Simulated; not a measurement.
**Elastic-constant calculation of CsI**

- system: CsI (Pm-3m, 2 atoms in the cell)
- method: DFT, PBEsol, PAW with the program's default frozen-core files, scalar-relativistic; elastic constants from stresses of strained cells, no spin polarisation

The structure derives from an entry of the Crystallography Open Database. It belongs to a series of runs on one base structure; here: ions clamped, PAW files. Figures and captions count atoms from 1; the log counts them from 0 in places.

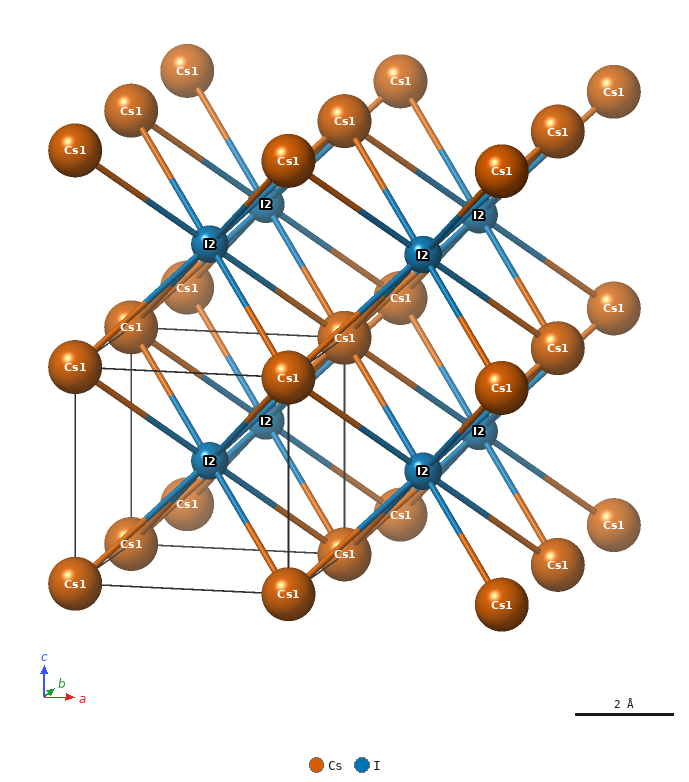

*The structure (ball-and-stick view of the cell of the calculation, repeated 2 × 2 × 2, seen slightly off an axis; atoms are numbered from 1 in the order of the input).*

Near neighbours in the crystal (not all of them lie inside the picture): Cs has 8 I at 3.90 Å; I has 8 Cs at 3.90 Å.

The input
```yaml
crystal:
  lattice:
    - [4.50319358221, 0.0, 0.0]
    - [0.0, 4.50319358221, 0.0]
    - [0.0, 0.0, 4.50319358221]
  atoms:
    - { symbol: Cs, position: [0.0, 0.0, 0.0] }
    - { symbol: I, position: [0.5, 0.5, 0.5] }
kpoints:
  mp_grid: { grid: [6, 6, 6] }
scf:
  occupations: { method: fixed }
hamiltonian:
  xc: pbesol
  pseudopotentials: { kind: paw }
elastic:
  mode: clamped_ion
  stencil: two_point
  amplitude: 0.008
```

Machine: 1 thread of Intel Xeon (Sapphire Rapids), 16 GiB of memory available, shared host.

Launch command:
```bash
dft run input.yaml --threads 1 --pin off --max-ram 2560MiB --backend cpu --events-out ev --progress --plain --runs-dir out
```

Log
```
Engine: dft, x86_64-unknown-linux-gnu
Pseudopotentials: kind: paw
Pseudopotential: Cs, paw, valence charge 9, recommended cutoff 420 eV (normal), Cs.paw
Pseudopotential: I, paw, valence charge 17, recommended cutoff 420 eV (normal), I.paw
Functional definition: PBEsol
  exchange = pbesol_x
  correlation = pbesol_c
Crystal: 2 atoms, lattice volume = 91.319 Å³
Basis set: ecut = 420 eV, 1791 PW (Γ)
Bands: 17, of which v1, the nominal top of the filled ones, is band 13 counted from 1 (12 counted from 0)
Symmetry: 48 space group operations
Space group: Pm-3m (ITA 221), of the structure as read, at distance tolerance 4.5e-5 Å
k-points: 20 of 216
Non-local potential: Cs, projectors of the file, l = 0: 3, l = 1: 2, l = 2: 2, l = 3: 2
Non-local potential: I, projectors of the file, l = 0: 2, l = 1: 2, l = 2: 2, l = 3: 2
PAW form: soft (Blöchl's): semilocal exchange-correlation on the pseudo side does not see the compensation charge
PAW frozen core: Cs, regenerated for the run's functional, and the local potential with it (the file was generated under x = pbe(κ = 0.804, μ = 0.2195149727645171), c = pbe(β = 0.06672455060314922))
PAW frozen core: I, regenerated for the run's functional, and the local potential with it (the file was generated under x = pbe(κ = 0.804, μ = 0.2195149727645171), c = pbe(β = 0.06672455060314922))
PAW one-centre angular grid: Cs, 194 points (default); XC on 64 Gauss nodes
PAW one-centre angular grid: I, 590 points (default); XC on 64 Gauss nodes
Initial density: superposition of atomic densities (neutral atoms: chi_scale 0, normalization atom), corrected by the library's trained network
Initial wavefunctions: pseudopotential atomic-orbital guess
Functional: x = pbesol(κ = 0.804, μ = 0.12345679012345678), c = pbesol(β = 0.046)
SCF iter   1: F=—  HF=-13021.172343 eV  |F-HF|=—  |Δ(HF+E_count)|=         —  Δρ=1.69e-3  dr2=3.28e-3  ethr=1.77e-3  ⟨swp⟩=5.9  Hψ=1607  notcnv=0  defer=33
preconditioner: auto → Resta (q_TF=auto, 2.213 Å⁻¹)  ε∞=2.8  [insulator: Δε(μ)=3.844 eV  Ē_g=10.822 eV  n_scr=18 (ndim 8)  ℏωp=14.5 eV  f_vac=0.008  ε∞_Penn≈2.8]
SCF iter   2: F=—  HF=-13021.172333 eV  |F-HF|=—  |Δ(HF+E_count)|=   9.61e-6  Δρ=8.97e-4  dr2=7.95e-4  ethr=1.26e-5  ⟨swp⟩=3.1  Hψ=746  notcnv=0  defer=36
SCF iter   3: F=—  HF=-13021.172766 eV  |F-HF|=—  |Δ(HF+E_count)|=   4.33e-4  Δρ=2.21e-4  dr2=5.06e-5  ethr=3.06e-6  ⟨swp⟩=2.0  Hψ=512  notcnv=0  defer=36
SCF iter   4: F=—  HF=-13021.172824 eV  |F-HF|=—  |Δ(HF+E_count)|=   5.78e-5  Δρ=2.60e-5  dr2=4.74e-7  ethr=1.95e-7  ⟨swp⟩=2.0  Hψ=529  notcnv=0  defer=36
SCF iter   5: F=—  HF=-13021.172827 eV  |F-HF|=—  |Δ(HF+E_count)|=   3.65e-6  Δρ=5.14e-6  dr2=2.30e-8  ethr=1.82e-9  ⟨swp⟩=2.1  Hψ=508  notcnv=0  defer=32
SCF iter   6: F=—  HF=-13021.172827 eV  |F-HF|=—  |Δ(HF+E_count)|=   4.38e-8  Δρ=1.07e-6  dr2=9.99e-10  ethr=8.83e-11  ⟨swp⟩=2.0  Hψ=600  notcnv=0  defer=32
SCF iter   7: F=—  HF=-13021.172827 eV  |F-HF|=—  |Δ(HF+E_count)|=   1.82e-9  Δρ=1.32e-7  dr2=1.44e-11  ethr=3.84e-12  ⟨swp⟩=2.0  Hψ=600  notcnv=0  defer=32
SCF iter   8: F=—  HF=-13021.172827 eV  |F-HF|=—  |Δ(HF+E_count)|=  4.91e-11  Δρ=2.29e-8  dr2=7.09e-13  ethr=5.56e-14 (applied; sched 1.00e-12)  ⟨swp⟩=2.1  Hψ=515  notcnv=0  defer=32
SCF iter   9: F=-13021.172827 eV  HF=-13021.172827 eV  |F-HF|=5.46e-12  |Δ(HF+E_count)|=  3.64e-12  Δρ=3.24e-9  dr2=1.11e-14  ethr=1.00e-12  ⟨swp⟩=9.4  Hψ=1921  notcnv=0
SCF 1 converged in 9 iterations: F = -13021.172827 eV  dr2 = 1.11e-14
  greatest PAW one-centre occupation: 0.999 electrons in one spin orbital (limit 2), on the I atom at site 1 (counted from 0), in its partial waves of l = 2
Crystal: 2 atoms, lattice volume = 90.589 Å³
Symmetry: 16 space group operations
k-points: 40 of 216
Initial density: handed on by an earlier stage of this run
Initial wavefunctions: those handed on with the density
iter 1 solved again at ethr=7.01e-7 eV; its pass at ethr=3.10e-3 eV (dr2=1.82e-4 eV) is discarded
SCF iter   1: F=—  HF=-13021.172267 eV  |F-HF|=—  |Δ(HF+E_count)|=         —  Δρ=2.72e-4  dr2=1.53e-4  ethr=7.01e-7  ⟨swp⟩=2.5  Hψ=4010  notcnv=0  defer=77
preconditioner: auto → Resta (q_TF=auto, 2.216 Å⁻¹)  ε∞=2.8  [insulator: Δε(μ)=3.840 eV  Ē_g=10.834 eV  n_scr=18 (ndim 8)  ℏωp=14.6 eV  f_vac=0.004  ε∞_Penn≈2.8]
SCF iter   2: F=—  HF=-13021.172219 eV  |F-HF|=—  |Δ(HF+E_count)|=   4.80e-5  Δρ=1.23e-4  dr2=2.93e-5  ethr=5.87e-7  ⟨swp⟩=2.0  Hψ=780  notcnv=0  defer=71
SCF iter   3: F=—  HF=-13021.172210 eV  |F-HF|=—  |Δ(HF+E_count)|=   9.24e-6  Δρ=3.07e-5  dr2=1.03e-6  ethr=1.13e-7  ⟨swp⟩=2.1  Hψ=932  notcnv=0  defer=55
SCF iter   4: F=—  HF=-13021.172210 eV  |F-HF|=—  |Δ(HF+E_count)|=   2.99e-7  Δρ=7.53e-6  dr2=7.70e-8  ethr=3.97e-9  ⟨swp⟩=2.2  Hψ=914  notcnv=0  defer=43
SCF iter   5: F=—  HF=-13021.172210 eV  |F-HF|=—  |Δ(HF+E_count)|=   1.78e-8  Δρ=1.28e-6  dr2=1.80e-9  ethr=2.96e-10  ⟨swp⟩=2.6  Hψ=1208  notcnv=0  defer=42
SCF iter   6: F=—  HF=-13021.172210 eV  |F-HF|=—  |Δ(HF+E_count)|=   3.04e-9  Δρ=2.70e-7  dr2=9.05e-11  ethr=6.92e-12  ⟨swp⟩=2.9  Hψ=1263  notcnv=0  defer=43
SCF iter   7: F=—  HF=-13021.172210 eV  |F-HF|=—  |Δ(HF+E_count)|=  1.62e-10  Δρ=5.35e-8  dr2=3.40e-12  ethr=3.48e-13 (applied; sched 1.00e-12)  ⟨swp⟩=3.0  Hψ=1205  notcnv=0  defer=43
SCF iter   8: F=—  HF=-13021.172210 eV  |F-HF|=—  |Δ(HF+E_count)|=  1.82e-12  Δρ=1.15e-8  dr2=1.73e-13  ethr=1.31e-14 (applied; sched 1.00e-12)  ⟨swp⟩=2.1  Hψ=1005  notcnv=0  defer=43
SCF iter   9: F=-13021.172210 eV  HF=-13021.172210 eV  |F-HF|=1.82e-12  |Δ(HF+E_count)|=  3.64e-12  Δρ=2.55e-9  dr2=7.72e-15  ethr=1.00e-12  ⟨swp⟩=4.3  Hψ=2205  notcnv=0
SCF 2 converged in 9 iterations: F = -13021.172210 eV  dr2 = 7.72e-15
Crystal: 2 atoms, lattice volume = 92.050 Å³
Basis set: ecut = 420 eV, 1807 PW (Γ)
iter 1 solved again at ethr=7.52e-9 eV; its pass at ethr=3.10e-3 eV (dr2=1.96e-6 eV) is discarded
SCF iter   1: F=—  HF=-13021.171082 eV  |F-HF|=—  |Δ(HF+E_count)|=         —  Δρ=2.90e-4  dr2=1.92e-6  ethr=7.52e-9  ⟨swp⟩=2.1  Hψ=3305  notcnv=0  defer=46
preconditioner: auto → Resta (q_TF=auto, 2.210 Å⁻¹)  ε∞=2.8  [insulator: Δε(μ)=3.815 eV  Ē_g=10.814 eV  n_scr=18 (ndim 8)  ℏωp=14.5 eV  f_vac=0.007  ε∞_Penn≈2.8]
SCF iter   2: F=—  HF=-13021.172187 eV  |F-HF|=—  |Δ(HF+E_count)|=   1.10e-3  Δρ=1.46e-4  dr2=4.54e-7  ethr=7.40e-9  ⟨swp⟩=2.0  Hψ=1042  notcnv=0  defer=65
SCF iter   3: F=—  HF=-13021.172524 eV  |F-HF|=—  |Δ(HF+E_count)|=   3.38e-4  Δρ=1.68e-5  dr2=1.13e-8  ethr=1.75e-9  ⟨swp⟩=2.0  Hψ=977  notcnv=0  defer=68
SCF iter   4: F=—  HF=-13021.172529 eV  |F-HF|=—  |Δ(HF+E_count)|=   4.40e-6  Δρ=8.70e-7  dr2=8.94e-10  ethr=4.35e-11  ⟨swp⟩=2.0  Hψ=1200  notcnv=0  defer=68
SCF iter   5: F=—  HF=-13021.172529 eV  |F-HF|=—  |Δ(HF+E_count)|=  9.71e-10  Δρ=3.37e-7  dr2=1.65e-10  ethr=3.44e-12  ⟨swp⟩=2.5  Hψ=1089  notcnv=0  defer=68
SCF iter   6: F=—  HF=-13021.172529 eV  |F-HF|=—  |Δ(HF+E_count)|=  5.24e-10  Δρ=5.11e-8  dr2=4.62e-12  ethr=6.35e-13 (applied; sched 1.00e-12)  ⟨swp⟩=2.0  Hψ=917  notcnv=0  defer=68
SCF iter   7: F=-13021.172529 eV  HF=-13021.172529 eV  |F-HF|=0.00e0  |Δ(HF+E_count)|=  9.09e-12  Δρ=8.31e-9  dr2=8.75e-14  ethr=1.00e-12  ⟨swp⟩=4.0  Hψ=2857  notcnv=0
SCF 3 converged in 7 iterations: F = -13021.172529 eV  dr2 = 8.75e-14
Crystal: 2 atoms, lattice volume = 91.318 Å³
Symmetry: 8 space group operations
k-points: 52 of 216
iter 1 solved again at ethr=1.03e-7 eV; its pass at ethr=3.10e-3 eV (dr2=2.67e-5 eV) is discarded
SCF iter   1: F=—  HF=-13021.172504 eV  |F-HF|=—  |Δ(HF+E_count)|=         —  Δρ=1.59e-4  dr2=1.80e-5  ethr=1.03e-7  ⟨swp⟩=3.0  Hψ=5404  notcnv=0  defer=100
preconditioner: auto → Resta (q_TF=auto, 2.213 Å⁻¹)  ε∞=2.8  [insulator: Δε(μ)=3.855 eV  Ē_g=10.825 eV  n_scr=18 (ndim 8)  ℏωp=14.5 eV  f_vac=0.006  ε∞_Penn≈2.8]
SCF iter   2: F=—  HF=-13021.172646 eV  |F-HF|=—  |Δ(HF+E_count)|=   1.42e-4  Δρ=8.82e-5  dr2=6.97e-6  ethr=6.91e-8  ⟨swp⟩=1.0  Hψ=884  notcnv=0  defer=90
SCF iter   3: F=—  HF=-13021.172693 eV  |F-HF|=—  |Δ(HF+E_count)|=   4.73e-5  Δρ=1.43e-5  dr2=7.81e-8  ethr=2.68e-8  ⟨swp⟩=2.1  Hψ=1216  notcnv=0  defer=61
SCF iter   4: F=—  HF=-13021.172693 eV  |F-HF|=—  |Δ(HF+E_count)|=   1.31e-7  Δρ=2.82e-6  dr2=7.95e-9  ethr=3.00e-10  ⟨swp⟩=2.0  Hψ=1361  notcnv=0  defer=55
SCF iter   5: F=—  HF=-13021.172693 eV  |F-HF|=—  |Δ(HF+E_count)|=   6.61e-9  Δρ=7.05e-7  dr2=3.89e-10  ethr=3.06e-11  ⟨swp⟩=2.0  Hψ=1560  notcnv=0  defer=55
SCF iter   6: F=—  HF=-13021.172693 eV  |F-HF|=—  |Δ(HF+E_count)|=  1.93e-10  Δρ=1.73e-7  dr2=1.72e-11  ethr=1.49e-12  ⟨swp⟩=2.3  Hψ=1438  notcnv=0  defer=55
SCF iter   7: F=—  HF=-13021.172693 eV  |F-HF|=—  |Δ(HF+E_count)|=  1.13e-10  Δρ=2.31e-8  dr2=3.12e-13  ethr=6.60e-14 (applied; sched 1.00e-12)  ⟨swp⟩=2.3  Hψ=1560  notcnv=0  defer=55
SCF iter   8: F=-13021.172693 eV  HF=-13021.172693 eV  |F-HF|=7.28e-12  |Δ(HF+E_count)|=    0.00e0  Δρ=4.44e-9  dr2=1.44e-14  ethr=1.00e-12  ⟨swp⟩=5.0  Hψ=2964  notcnv=0
SCF 4 converged in 8 iterations: F = -13021.172693 eV  dr2 = 1.44e-14
iter 1 solved again at ethr=1.97e-9 eV; its pass at ethr=3.10e-3 eV (dr2=5.12e-7 eV) is discarded
SCF iter   1: F=—  HF=-13021.172313 eV  |F-HF|=—  |Δ(HF+E_count)|=         —  Δρ=1.60e-4  dr2=5.06e-7  ethr=1.97e-9  ⟨swp⟩=2.3  Hψ=4404  notcnv=0  defer=58
SCF iter   2: F=—  HF=-13021.172600 eV  |F-HF|=—  |Δ(HF+E_count)|=   2.87e-4  Δρ=8.05e-5  dr2=1.24e-7  ethr=1.94e-9  ⟨swp⟩=2.0  Hψ=1223  notcnv=0  defer=58
SCF iter   3: F=—  HF=-13021.172693 eV  |F-HF|=—  |Δ(HF+E_count)|=   9.32e-5  Δρ=3.38e-6  dr2=9.69e-10  ethr=4.76e-10  ⟨swp⟩=2.0  Hψ=1265  notcnv=0  defer=60
SCF iter   4: F=—  HF=-13021.172693 eV  |F-HF|=—  |Δ(HF+E_count)|=   1.57e-7  Δρ=2.63e-7  dr2=6.51e-11  ethr=3.73e-12  ⟨swp⟩=2.0  Hψ=1560  notcnv=0  defer=60
SCF iter   5: F=—  HF=-13021.172693 eV  |F-HF|=—  |Δ(HF+E_count)|=  1.89e-10  Δρ=9.07e-8  dr2=1.27e-11  ethr=2.51e-13 (applied; sched 1.00e-12)  ⟨swp⟩=2.1  Hψ=1151  notcnv=0  defer=60
SCF iter   6: F=—  HF=-13021.172693 eV  |F-HF|=—  |Δ(HF+E_count)|=  2.73e-11  Δρ=1.90e-8  dr2=6.42e-13  ethr=4.87e-14 (applied; sched 1.00e-12)  ⟨swp⟩=2.0  Hψ=1245  notcnv=0  defer=60
SCF iter   7: F=-13021.172693 eV  HF=-13021.172693 eV  |F-HF|=3.64e-12  |Δ(HF+E_count)|=    0.00e0  Δρ=3.71e-9  dr2=2.19e-14  ethr=1.00e-12  ⟨swp⟩=5.0  Hψ=3145  notcnv=0
SCF 5 converged in 7 iterations: F = -13021.172693 eV  dr2 = 2.19e-14
SCF converged after 9 iterations
Free energy (F): -13021.172827 eV
Harris-Foulkes:  -13021.172827 eV  (|F-HF|=5.46e-12)
Internal energy: -13021.172827 eV  (E = F + TS)
E sigma→0 (E₀):  -13021.172827 eV
Fermi energy:    4.253001 eV
--- Per-component energies (eV) ---
  E_band       = -427.223335
  E_kinetic    = 332.302824
  E_local      = -2402.766964  (includes V_loc(G=0)·N_el)
  E_nonlocal   = -57.070315
  E_hartree    = 1197.916886
  E_xc         = -300.510042
  E_vxc        = -255.465844  (∫ρ·V_xc dr)
  E_paw        = -9720.814196  (= ΣΔE_a)
  E_vpaw       = -440.056818  (= ΣTr[D̂ρ^β])
  E_aug_tail   = 0.000010  (compensation charges beyond the density's cutoff)
  E_ewald      = -2070.787333
  E_core_change = 0.556302  (= ΣΔE_core)
  E_smearing   = -0.000000  (= −TS)
  E_closure    = 0.000000  (closes the sum)
  Σ components = -13021.172827   (vs F -13021.172827, Δ=0.00e0)
--- Forces (eV/Å), atoms counted from 1 ---
  atom   1  Cs    -0.00000000    -0.00000000    -0.00000000
  atom   2  I      0.00000000    -0.00000000     0.00000000
  max |Σ_I F_I| component: 1.24e-29 eV/Å
--- Stress (GPa, compression-positive) ---
        0.033559       0.000000       0.000000
        0.000000       0.033559       0.000000
        0.000000       0.000000       0.033559
  P = ⅓ Tr σ = 0.0336 GPa (0.336 kbar)
--- Band table (eV; the first three rows and the last of 20) ---
  k-point 0: bands = ["-38.6483", "-38.6483", "-38.6483", "-38.6467", "-38.6467", "-16.0414", "-6.5075", "-2.7165", "-2.7165", "-2.7165", "4.1745", "4.1745", "4.1745", "8.1072", "8.2811", "8.2811", "12.1112"]
  k-point 1: bands = ["-38.6483", "-38.6483", "-38.6483", "-38.6467", "-38.6467", "-16.0338", "-6.5118", "-2.7614", "-2.6973", "-2.6973", "3.6508", "4.1293", "4.1293", "8.4529", "8.6807", "8.9783", "12.0012"]
  k-point 2: bands = ["-38.6484", "-38.6484", "-38.6483", "-38.6467", "-38.6465", "-16.0185", "-6.5234", "-2.8349", "-2.6581", "-2.6581", "2.8760", "4.0358", "4.0358", "8.9312", "9.8992", "10.3825", "11.6326"]
  k-point 19: bands = ["-38.6484", "-38.6484", "-38.6484", "-38.6463", "-38.6463", "-15.9582", "-6.1985", "-3.0058", "-3.0058", "-3.0058", "2.8194", "2.8194", "2.8194", "11.4613", "11.4613", "11.4613", "12.2791"]
--- Elastic constants: 2 strain directions × 2 members + reference (group order 48) ---
  dense FFT box of the reference and of every strained cell: 32×32×32
  strains applied: 11, 23; error gains: componentwise 1.00 (the most a stress slope's error grows in a printed constant), spectral 1.73 (1 for all six strains in a standard setting)
  C = ∂σ_k/∂η_j (tension-positive GPa; Voigt order 11 22 33 23 13 12):
        25.128      6.917      6.917     -0.000     -0.000     -0.000
         6.917     25.128      6.917     -0.000     -0.000     -0.000
         6.917      6.917     25.128     -0.000     -0.000     -0.000
         0.000     -0.000     -0.000      7.325      0.000      0.000
         0.000      0.000     -0.000      0.000      7.325      0.000
         0.000     -0.000     -0.000      0.000      0.000      7.325
  reference stress σ⁰ (GPa):     -0.034     -0.034     -0.034     -0.000     -0.000     -0.000
  C* (energy form; C + prestress term) asymmetry max|C*_kj − C*_jk| = 7.994e-15 GPa — a small one proves nothing (zero by symmetry where the batch's group is 432, −43m or m−3m); a large one is finite-difference/SCF noise where every solve meets its electron count
  moduli (Voigt/Reuss/Hill, GPa): K = 12.99/12.99/12.99   G = 8.04/7.95/7.99   E = 19.90   ν = 0.245
  mechanically stable: yes (min eigenvalue of sym C = 7.33 GPa)
  strain η (Voigt 11):  stress-route row diagonal C_11 = 25.13 GPa, energy-path curvature d²(F+E_count+ΔE)/dδ²/Ω₀ = 25.11 GPa
         δ    σ_11 (GPa)             F (eV)   n_scf  n_hpsi   n_pw
    -8.000e-3      -0.2384      -13021.1722098       9   14272   1791
     8.000e-3       0.1636      -13021.1725286       7   12129   1814
  strain η (Voigt 23):  stress-route row diagonal C_44 = 7.33 GPa, energy-path curvature d²(F+E_count+ΔE)/dδ²/Ω₀ = 7.35 GPa
         δ    σ_23 (GPa)             F (eV)   n_scf  n_hpsi   n_pw
    -8.000e-3      -0.0586      -13021.1726930       8   17367   1803
     8.000e-3       0.0586      -13021.1726930       7   14967   1803
```

File elastic.tsv
```
# convention: tension-positive GPa; Voigt order 11 22 33 23 13 12; engineering shear strains; stresses and constants hold the Pulay correction, whose part of sigma0, of c and of each member's stress the lines and columns named pulay_correction_..._gpa give (of
# sigma0_gpa = -3.3558556000e-2 -3.3558556000e-2 -3.3558556000e-2 -0.0000000000e0 -0.0000000000e0 -1.1580555915e-17
# pulay_correction_sigma0_gpa = -9.2791012745e-3 -9.2791012745e-3 -9.2791012745e-3 -0.0000000000e0 -0.0000000000e0 1.4136420795e-21
# c_energy_asymmetry_gpa = 7.9936057773e-15
# group_order = 48
# error_gain_componentwise = 1.0000000000e0	error_gain_spectral = 1.7320508076e0
# k_voigt_gpa = 1.2987453472e1	k_reuss_gpa = 1.2987453472e1	k_hill_gpa = 1.2987453472e1
# g_voigt_gpa = 8.0373672943e0	g_reuss_gpa = 7.9467428632e0	g_hill_gpa = 7.9920550787e0
# youngs_gpa = 1.9895210738e1	poisson = 2.4468678842e-1
# min_eigenvalue_gpa = 7.3252581827e0	stable = true
# k	c_k1_gpa	c_k2_gpa	c_k3_gpa	c_k4_gpa	c_k5_gpa	c_k6_gpa	c_energy_k1_gpa	c_energy_k2_gpa	c_energy_k3_gpa	c_energy_k4_gpa	c_energy_k5_gpa	c_energy_k6_gpa	pulay_correction_c_k1_gpa	pulay_correction_c_k2_gpa	pulay_correction_c_k3_gpa	pulay_correction_c_k4_gpa	pu
```

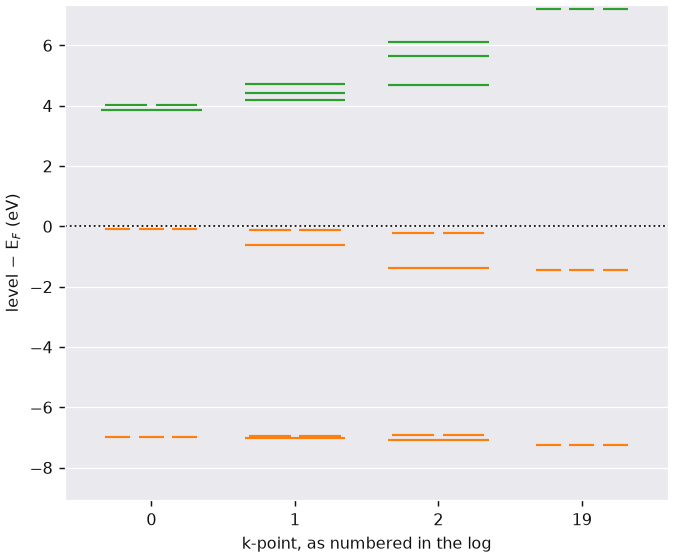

*Kohn–Sham levels near the Fermi level (dotted) at the few k-points that the log prints; levels within 0.02 eV of each other stand side by side.*

Among these points the highest filled and lowest empty levels are 3.93 eV apart; the gap on the full mesh, 3.85 eV, has an edge at a point that isn't printed.

Key numbers

- outcome: converged
- space group (tolerance 0.01 Å): Pm-3m (221)
- electrons treated: 26
- free energy: −13021.1728 eV
- Fermi energy: 4.253 eV
- gap on the k-point mesh: 3.85 eV
- pressure: 0.03 GPa
- largest force (length of the vector): under 0.001 eV/Å
- wall time: 11 s
- peak memory: 0.45 GiB
